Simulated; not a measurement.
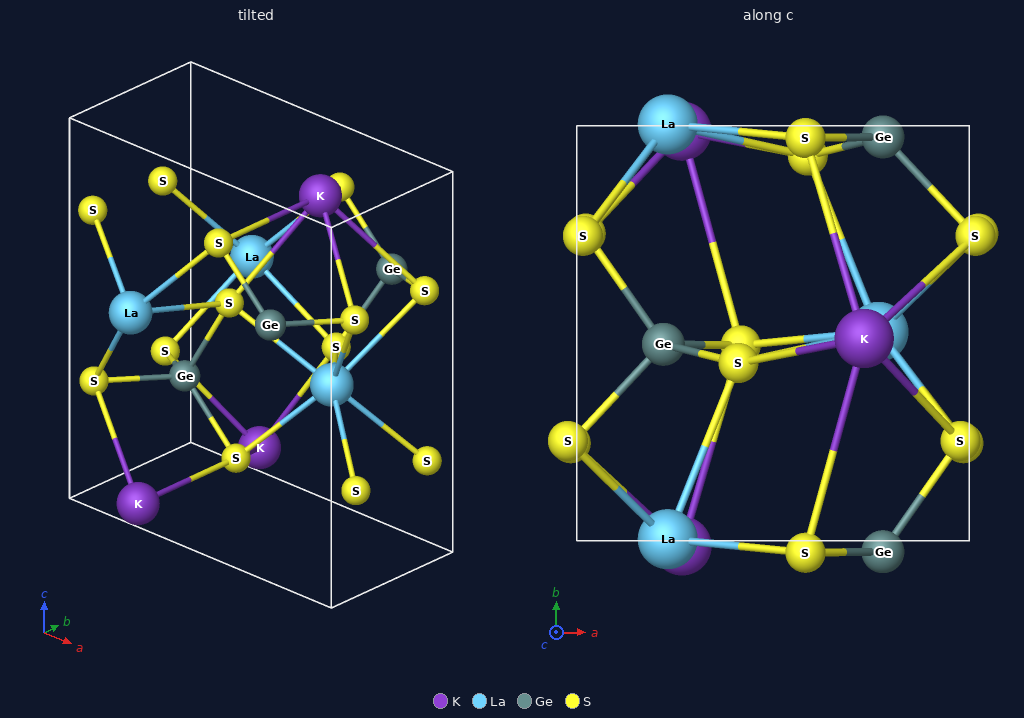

Shown here is a ball-and-stick view of the crystal, taken slightly off an axis and along the c axis. The edges of the conventional unit cell are marked.

KLaGeS$_{4}$, space group P2_1 (No. 4), a = 6.720 Å, b = 6.783 Å, c = 8.722 Å, α = 90.00°, β = 107.16°, γ = 90.00°. The initial geometry was a structure listed in the Materials Project. Earlier steps of the study may have refined or changed the cell and positions. It was run through an electronic-structure code as a DFT input.

This one geometry was computed with an electronic-structure code (DFT, plane waves, PAW) at five levels of theory: PBE, PBE0, r2SCAN, HSE06 and PBE with spin-orbit coupling. It was relaxed beforehand with r2SCAN.

How does the band gap change with the level of theory?

Answer. PBE with spin-orbit coupling: a gap of 2.45 eV, indirect; PBE: a gap of 2.46 eV, indirect; r2SCAN: a gap of 2.84 eV, indirect; HSE06: a gap of 3.46 eV, indirect; PBE0: a gap of 4.18 eV, indirect.

Collect the results in a table.

Answer.
| level | cutoff (eV) | k-mesh of the run's cell | gap (eV) | pressure (GPa) |
| --- | --- | --- | --- | --- |
| PBE | 420 | 4×4×4 | 2.46 | 1.1 |
| PBE0 | 420 | 2×2×2 | 4.18 | -0.1 |
| r2SCAN | 500 | 4×4×4 | 2.84 | 0.0 |
| HSE06 | 420 | 2×2×2 | 3.46 | 0.0 |
| PBE with spin-orbit coupling | 420 | 4×4×4 | 2.45 | 1.1 |

Gaps are taken on the k-mesh or band path of each run.

Run times: 5 timed runs behind this (inputs of 14 atoms) took 10 s to 2 min of wall time each (median 38 s), on one NVIDIA H100 GPU, with 2 threads of AMD EPYC 7R13 (Zen 3). Among them: r2SCAN single point, 10 s; PBE band structure, 38 s; HSE06 single point, 83 s; PBE0 single point, 2 min. The times give a sense of scale, and aren't a controlled comparison. The hosts were shared, so the times are rough. The program was a development build.
